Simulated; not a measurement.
# Single-point calculation of BaSi$_{2}$

BaSi$_{2}$ (P-3m1, 3 atoms in the cell), computed with DFT, PBE, plane waves, PAW, no spin polarisation.

The structure derives from an entry of the Crystallography Open Database. Figures and captions count atoms from 1; the log counts them from 0 in places.

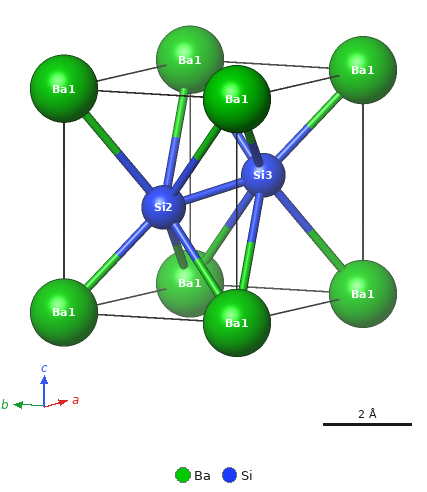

**Figure 1.** The input geometry (ball-and-stick view of the cell of the calculation, seen at an oblique angle; atoms are numbered from 1 in the order of the input). An atom can appear more than once, as a periodic image.

Input:
```yaml
crystal:
  lattice:
    - [4.080036578475, 0.0, 0.0]
    - [-2.040018289237, 3.533415325329, -3.150140682273e-32]
    - [0.0, -4.79064010425e-32, 5.24402524665]
  atoms:
    - { symbol: Ba, position: [1.361866099022e-34, 6.086605622883e-35, -4.339521835342e-19] }
    - { symbol: Si, position: [0.3333333333333, 0.6666666666667, 0.4419235122321] }
    - { symbol: Si, position: [0.6666666666667, 0.3333333333333, 0.5580764877679] }
basis:
  ecutwfc: 420
  ecutrho_ratio: 4
kpoints:
  mp_grid: { grid: [6, 6, 4] }
hamiltonian:
  xc: pbe
scf:
  occupations: { method: fermi_dirac, width: 0.001 }
output:
  forces: true
  stress: true
  write_density: true
  write_potential: true
  elf: true
  volumetric_format: npy
```

Launched with:
```bash
dft run input.yaml --threads 4 --pin off --max-ram 8192MiB --backend cpu --events-out ev --progress --plain --runs-dir out
```

The program's output:
```
Engine: dft, aarch64-unknown-linux-gnu
Pseudopotentials: kind: paw
Pseudopotential: Ba, paw, valence charge 10, recommended cutoff 420 eV (normal), Ba.paw
Pseudopotential: Si, paw, valence charge 4, recommended cutoff 420 eV (normal), Si.paw
Functional definition: PBE
  parameter kappa = 0.804
  parameter beta = 0.06672455060314922
  exchange = pbe_x(kappa = kappa, mu = beta*pi^2/3)
  correlation = pbe_c(beta = beta)
Crystal: 3 atoms, lattice volume = 75.600 Å³
Basis set: ecut = 420 eV, 1433 PW (Γ), exchange–correlation on 60×60×72 points (8 copies of the dense FFT grid, shifted against one another)
Bands: 13, of which v1, the nominal top of the filled ones, is band 9 counted from 1 (8 counted from 0)
Symmetry: 12 space group operations
Space group: P-3m1 (ITA 164), of the structure as read, at distance tolerance 4.2e-5 Å
k-points: 24 of 144
Non-local potential: Ba, projectors of the file, l = 0: 3, l = 1: 2, l = 2: 2, l = 3: 2
Non-local potential: Si, projectors of the file, l = 0: 2, l = 1: 2, l = 2: 2
PAW form: soft (Blöchl's): semilocal exchange-correlation on the pseudo side does not see the compensation charge
PAW one-centre angular grid: Ba, 194 points (default); XC on 64 Gauss nodes
PAW one-centre angular grid: Si, 110 points (default); XC on 64 Gauss nodes
Initial density: superposition of atomic densities (neutral atoms: chi_scale 0, normalization atom), corrected by the library's trained network
Initial wavefunctions: pseudopotential atomic-orbital guess
Functional: x = pbe(κ = 0.804, μ = 0.2195149727645171), c = pbe(β = 0.06672455060314922)
SCF iter   1: F=—  HF=-7222.289583 eV  |F-HF|=—  |Δ(HF+E_count)|=         —  Δρ=2.05e-3  dr2=6.10e-3  ethr=1.77e-3  ⟨swp⟩=7.8  Hψ=2387  notcnv=0
preconditioner: auto → Resta (q_TF=auto, 2.148 Å⁻¹)  ε∞=4.0  [insulator: Δε(μ)=0.130 eV  Ē_g=9.933 eV  σ=0.001 eV  W_gap=0.76  n_scr=20 (ndim 8)  ℏωp=17.1 eV  f_vac=0.000  D(μ)=11.28/eV (n_scr^D=182)  ε∞_Penn≈4.0]
SCF iter   2: F=—  HF=-7222.288416 eV  |F-HF|=—  |Δ(HF+E_count)|=   1.17e-3  Δρ=1.09e-3  dr2=1.26e-3  ethr=3.39e-5  ⟨swp⟩=3.2  Hψ=763  notcnv=0  defer=2
SCF iter   3: F=—  HF=-7222.288268 eV  |F-HF|=—  |Δ(HF+E_count)|=   1.47e-4  Δρ=1.80e-4  dr2=2.02e-5  ethr=7.01e-6  ⟨swp⟩=2.8  Hψ=521  notcnv=0  defer=2
SCF iter   4: F=—  HF=-7222.288264 eV  |F-HF|=—  |Δ(HF+E_count)|=   4.53e-6  Δρ=3.93e-5  dr2=1.16e-6  ethr=1.12e-7  ⟨swp⟩=2.2  Hψ=531  notcnv=0  defer=2
iter 5 did not close the SCF: its close was put off for the readings that it lacked (scf_convergence_deferred on its scf_iter line)
SCF iter   5: F=-7222.288264 eV  HF=-7222.288264 eV  |F-HF|=2.37e-8  |Δ(HF+E_count)|=   6.09e-7  Δρ=6.89e-6  dr2=3.44e-8  ethr=6.42e-9  ⟨swp⟩=2.8  Hψ=507  notcnv=0  defer=2
SCF iter   6: F=-7222.288264 eV  HF=-7222.288264 eV  |F-HF|=4.68e-10  |Δ(HF+E_count)|=   2.71e-8  Δρ=8.58e-7  dr2=5.00e-10  ethr=1.91e-10  ⟨swp⟩=6.1  Hψ=1857  notcnv=0
SCF 1 converged in 6 iterations: F = -7222.288264 eV  dr2 = 5.00e-10
  greatest PAW one-centre occupation: 0.955 electrons in one spin orbital (limit 2), on the Ba atom at site 0 (counted from 0), in its partial waves of l = 0
```

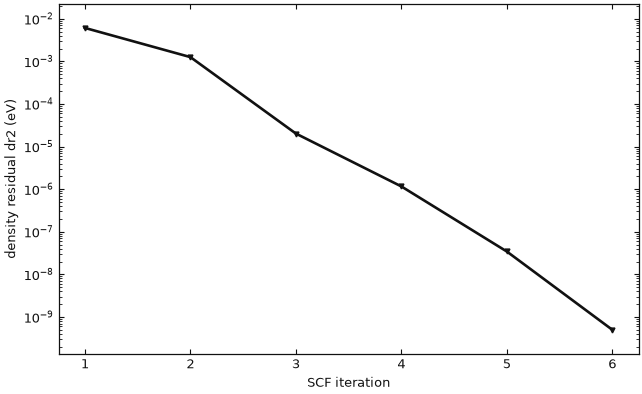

**Figure 2.** Convergence of the self-consistent field: density residual dr2 against the SCF iteration. The residual falls at every step.

```
SCF converged after 6 iterations
Free energy (F): -7222.288264 eV
Harris-Foulkes:  -7222.288264 eV  (|F-HF|=4.68e-10)
Internal energy: -7222.288237 eV  (E = F + TS)
E sigma→0 (E₀):  -7222.288251 eV
Entropy (-TS):   -0.000028 eV (-0.009 meV/atom)
Fermi energy:    8.816904 eV
--- Per-component energies (eV) ---
  E_band       = -18.718301
  E_kinetic    = 249.576966
  E_local      = -286.681885  (includes V_loc(G=0)·N_el)
  E_nonlocal   = 108.533921
  E_hartree    = 90.267301
  E_xc         = -279.222536
  E_vxc        = -230.272702  (∫ρ·V_xc dr)
  E_paw        = -6251.072570  (= ΣΔE_a)
  E_vpaw       = -40.409331  (= ΣTr[D̂ρ^β])
  E_aug_tail   = 0.000011  (compensation charges beyond the density's cutoff)
  E_ewald      = -853.689445
  E_smearing   = -0.000028  (= −TS)
  E_closure    = 0.000000  (closes the sum)
  Σ components = -7222.288264   (vs F -7222.288264, Δ=0.00e0)
--- Forces (eV/Å), atoms counted from 1 ---
  atom   1  Ba     0.00000000    -0.00000000     0.00000000
  atom   2  Si    -0.00000000    -0.00000000     0.01357257
  atom   3  Si     0.00000000     0.00000000    -0.01357257
  max |Σ_I F_I| component: 2.08e-17 eV/Å
--- Stress (GPa, compression-positive) ---
        0.508141      -0.000000      -0.000000
       -0.000000       0.508141      -0.000000
       -0.000000      -0.000000       0.574947
  P = ⅓ Tr σ = 0.5304 GPa (5.304 kbar)
--- Band table (eV; the first three rows and the last of 24) ---
  k-point 0: bands = ["-18.8717", "-4.3684", "-3.7532", "-3.7532", "-2.0997", "6.0383", "6.9297", "6.9297", "7.8561", "8.8883", "10.7734", "10.7734", "12.3335"]
  k-point 1: bands = ["-18.8697", "-4.6502", "-3.7488", "-3.7488", "-1.5582", "5.0338", "7.0263", "7.0263", "8.6842", "9.1961", "10.1032", "10.1032", "11.6346"]
  k-point 2: bands = ["-18.8677", "-4.8660", "-3.7445", "-3.7445", "-1.0317", "4.2725", "7.1365", "7.1365", "8.9762", "9.6731", "9.6731", "10.3353", "10.9281"]
  k-point 23: bands = ["-18.7653", "-4.3891", "-4.3891", "-4.2269", "0.6682", "0.6682", "4.8202", "7.4996", "7.4996", "10.9179", "12.1653", "12.1653", "12.9666"]
```

File rho_z.tsv:
```
# z_ang	rho[e/angstrom^3]
# format = dft-planar-average/11
# lattice	4.080036578	-0.000000000	-0.000000000
# lattice	-2.040018289	3.533415325	-0.000000000
# lattice	0.000000000	-0.000000000	5.244025247
# sites	3
# site	56	0.000000000	0.000000000	-0.000000000
# site	14	0.000000000	2.355610217	2.317458055
# site	14	2.040018289	1.177805108	2.926567191
0.000000	3.585488e-1
0.145667	3.580236e-1
0.291335	3.539042e-1
0.437002	3.388829e-1
0.582669	3.058244e-1
0.728337	2.568729e-1
0.874004	2.052410e-1
1.019672	1.657454e-1
1.165339	1.455027e-1
1.311006	1.432545e-1
1.456674	1.537044e-1
1.602341	1.707428e-1
1.748008	1.892019e-1
1.893676	2.066862e-1
2.039343	2.234814e-1
2.185011	2.397661e-1
2.330678	2.537154e-1
2.476345	2.628741e-1
2.622013	2.659976e-1
2.767680	2.628741e-1
2.913347	2.537154e-1
3.059015	2.397661e-1
3.204682	2.234814e-1
3.350349	2.066862e-1
3.496017	1.892019e-1
3.641684	1.707428e-1
3.787352	1.537044e-1
3.933019	1.432545e-1
4.078686	1.455027e-1
4.224354	1.657454e-1
4.370021	2.052410e-1
4.515688	2.568729e-1
4.661356	3.058244e-1
4.807023	3.388829e-1
4.952691	3.539042e-1
5.098358	3.580236e-1
```

File v_z.tsv:
```
# z_ang	v_es[eV]	v_tot[eV]
# format = dft-planar-average/11
# xc	pbe
# density_cutoff_ev	1680
# datasets	Ba=:simpson_from_first_knot:soft	Si=:simpson_from_first_knot:soft
# lattice	4.080036578	-0.000000000	-0.000000000
# lattice	-2.040018289	3.533415325	-0.000000000
# lattice	0.000000000	-0.000000000	5.244025247
# sites	3
# site	56	0.000000000	0.000000000	-0.000000000
# site	14	0.000000000	2.355610217	2.317458055
# site	14	2.040018289	1.177805108	2.926567191
0.000000	-1.090150e0	-1.167702e1
0.145667	-8.473117e-1	-1.135856e1
0.291335	-1.354277e-1	-1.043044e1
0.437002	9.915634e-1	-8.961127e0
0.582669	2.463011e0	-7.073077e0
0.728337	4.163629e0	-4.944661e0
0.874004	5.902638e0	-2.838189e0
1.019672	7.385933e0	-1.074448e0
1.165339	8.333393e0	1.870697e-2
1.311006	8.639327e0	2.979265e-1
1.456674	8.369847e0	-1.634691e-1
1.602341	7.412887e0	-1.408061e0
1.748008	5.785519e0	-3.436083e0
1.893676	3.822002e0	-5.934445e0
2.039343	1.826058e0	-8.450214e0
2.185011	-1.068915e-1	-1.076447e1
2.330678	-1.884592e0	-1.281359e1
2.476345	-3.136959e0	-1.431302e1
2.622013	-3.583750e0	-1.487337e1
2.767680	-3.136959e0	-1.431302e1
2.913347	-1.884592e0	-1.281359e1
3.059015	-1.068915e-1	-1.076447e1
3.204682	1.826058e0	-8.450214e0
3.350349	3.822002e0	-5.934445e0
3.496017	5.785519e0	-3.436083e0
3.641684	7.412887e0	-1.408061e0
3.787352	8.369847e0	-1.634691e-1
3.933019	8.639327e0	2.979265e-1
4.078686	8.333393e0	1.870697e-2
4.224354	7.385933e0	-1.074448e0
4.370021	5.902638e0	-2.838189e0
4.515688	4.163629e0	-4.944661e0
4.661356	2.463011e0	-7.073077e0
4.807023	9.915634e-1	-8.961127e0
4.952691	-1.354277e-1	-1.043044e1
5.098358	-8.473117e-1	-1.135856e1
```

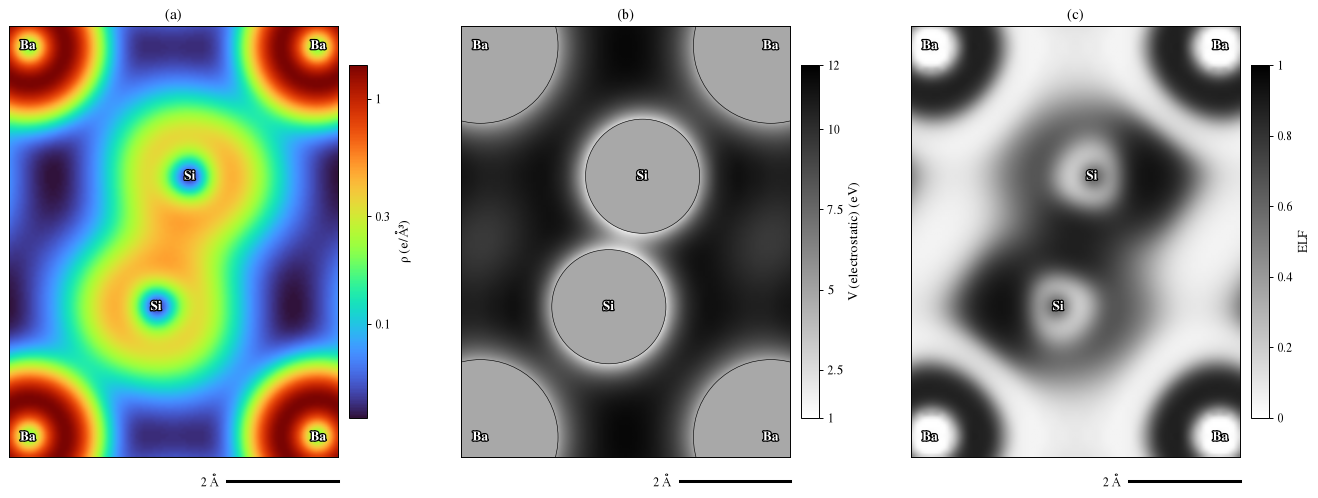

**Figure 3.** (a) valence charge density (pseudo); (b) electrostatic potential (local pseudopotential plus Hartree) felt by an electron; (c) electron localisation function on the (110) plane of the conventional cell. Grey discs, where drawn, cover atomic cores. Atoms in the plane: Ba and Si. Si–Si (2.43 Å): ρ is about 0.47 e/Å³ halfway, a local maximum along the line; the ELF peaks at about 0.90 between the atoms (localised, shared-pair bonding). Away from the nuclei the density in this plane falls to 0.04 e/Å³ at its lowest. The strong features right at Ba lie inside the PAW spheres (semicore, d or f shells) and say nothing about bonding. Outside the cores the potential energy rises away from the atoms and is highest about 2.4 Å from the nearest atoms; outside the discs it spans about 10 eV, and its zero is arbitrary. In a PAW calculation such maps are meaningful between the atoms, not at the nuclei.

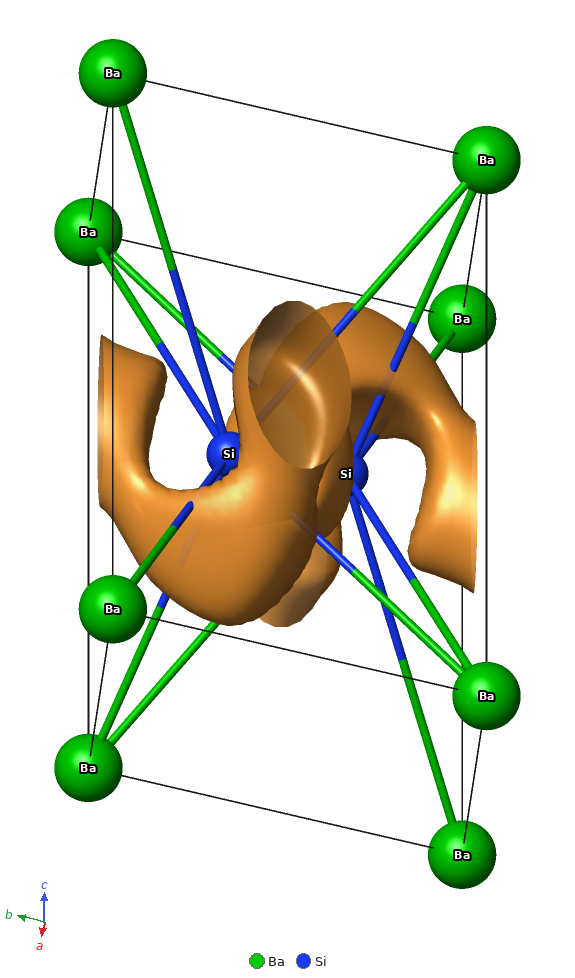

**Figure 4.** Isosurface of the electron localisation function at 0.75 (orange), seen at an oblique angle. Only the valence region is drawn (cores and ρ < 0.01 e/Å³ removed). Sticks mark near contacts. The outline is the cell set on symmetry axes. The ELF exceeds this value in sheets that run through the cell in two directions, counted in one cell of 3 atoms. Along the contacts the grid gives the following. Si–Si (2.43 Å): the ELF peaks at about 0.90 between the atoms, which marks localised, shared-pair bonding.

Results in brief:

```tsv
quantity	value
outcome	converged
space group (tolerance 0.01 Å)	P-3m1 (164)
electrons treated	18
free energy	−7222.2883 eV
Fermi energy	8.817 eV
pressure	0.53 GPa
largest force (length of the vector)	0.014 eV/Å
hardware	4 threads of Arm Neoverse V2, 24 GiB of memory available, shared host
wall time	0.62 s (CPU time 2 s)
peak memory	0.36 GiB
```

Notes:

Settings chosen away from the usual ones: scf.occupations.method = "fermi_dirac", scf.occupations.width = 0.001.
